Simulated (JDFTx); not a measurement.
## FeO: 7 runs along one coordinate

System: FeO (Fm-3m, 2 atoms in the cell).
Method: Kohn-Sham DFT of a periodic cell, RPBE, PseudoDojo-SR-PBE-0.5-standard, spin-polarised (JDFTx 1.7.0 (patched build)).

The 7 runs differ only in the geometry, by an even scaling of the cell at fixed fractional positions. The structure derives from an entry of the Crystallography Open Database.

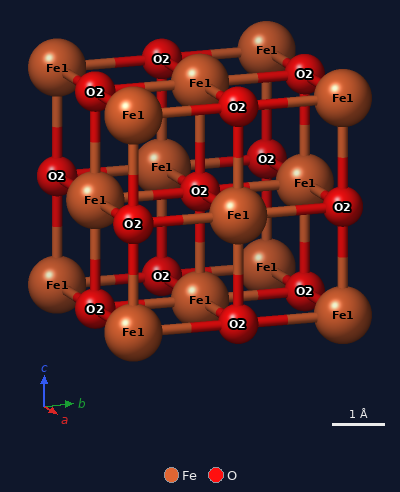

Figure 1. The structure of run 4 (ball-and-stick view of the cell 4 times as large as that of the calculation, set on its symmetry axes, seen slightly off an axis; atoms are numbered from 1 in the order of the input). An atom can appear more than once, as a periodic image.

### Input of run 4
```
lattice \
    0.0000000000     2.1554000000     2.1554000000 \
    2.1554000000     0.0000000000     2.1554000000 \
    2.1554000000     2.1554000000     0.0000000000
latt-scale 1.889726124626 1.889726124626 1.889726124626
coords-type Lattice
ion Fe     0.0000000000     0.0000000000     0.0000000000 1
ion O      0.5000000000     0.5000000000     0.5000000000 1

ion-species pseudo/Fe.upf
ion-species pseudo/O.upf
elec-cutoff 45 360
elec-ex-corr gga-x-rpbe gga-c-pbe
kpoint-folding 11 11 11
elec-smearing Fermi 0.0018374661
elec-n-bands 19
spintype z-spin
initial-magnetic-moments Fe 3
elec-initial-magnetization 3 no
electronic-SCF nIterations 100 energyDiffThreshold 1e-09
electronic-minimize nIterations 30 energyDiffThreshold 1e-7
forces-output-coords Cartesian

dump-name run.$VAR
dump End Ecomponents EigStats BandEigs Kpoints Forces Stress
```

Command:
```bash
jdftx -c 1 -i FeO.in -o FeO.out
```

Run 6 differs from it as follows:
```diff
-    0.0000000000     2.1554000000     2.1554000000 \
-    2.1554000000     0.0000000000     2.1554000000 \
-    2.1554000000     2.1554000000     0.0000000000
+    0.0000000000     2.1837637790     2.1837637790 \
+    2.1837637790     0.0000000000     2.1837637790 \
+    2.1837637790     2.1837637790     0.0000000000
```

### Results, with one run withheld

| run | volume per atom (Å³) | free energy per atom, from the lowest run given (meV) | pressure (GPa) |
| --- | --- | --- | --- |
| 1 | 9.413 | 43.04 | 17.59 |
| 2 | 9.613 | 24.09 | 12.65 |
| 3 | 9.813 | 10.99 | 8.22 |
| 4 | 10.013 | 3.15 | 4.25 |
| 5 | 10.214 | 0.00 | 0.69 |
| 6 | 10.414 | ? | ? |
| 7 | 10.614 | 5.96 | −5.40 |

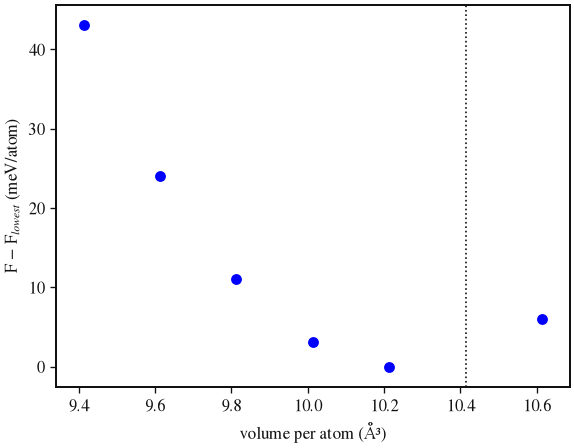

Figure 2. Free energy per atom of the runs given; the dotted line marks run 6.

Estimate the energy of run 6 from the others.

A cubic polynomial in V^(−2/3) (the Birch–Murnaghan form), fitted to the 6 runs given, misses them by under 0.01 meV per atom. With x = V^(−2/3) − 0.21640 Å⁻², it reads F = 5.6649 + 2516.9 x + 2.762e+05 x² + 3.8095e+05 x³ (meV per atom). At run 6 it gives 1.09 meV per atom, and the run itself gives 1.08. The slope of the fit gives a pressure −dF/dV of −2.44 GPa there, and the run prints −2.51 GPa. The two needn't agree exactly: the fit is approximate, and the printed stress is taken on a finite basis. The fit has its minimum at 10.259 Å³ per atom, where V d²F/dV² gives 169 GPa: the bulk modulus at this level, since symmetry fixes the shape and the positions.

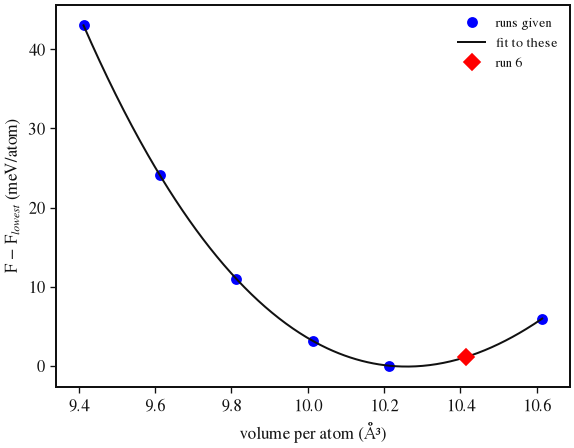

Figure 3. The fit and the withheld run.

### Some lines of the output (run 6)
```
[...]
unit cell volume = 140.554
     Etot =     -137.9495387124816830
        F =     -137.9499917525819228
	HOMO-LUMO gap: +0.000296
	Optical gap  : +0.005946 at state 105 ( [ +0.090909 +0.363636 -0.272727 ] spin -1 )
```

Timing: 7 timed runs behind this (RPBE equation of state; inputs of 2 atoms) needed 2.9 to 3.1 min of wall time each (median 2.9 min), on one thread of Arm Neoverse V2. The hosts were shared with other jobs.
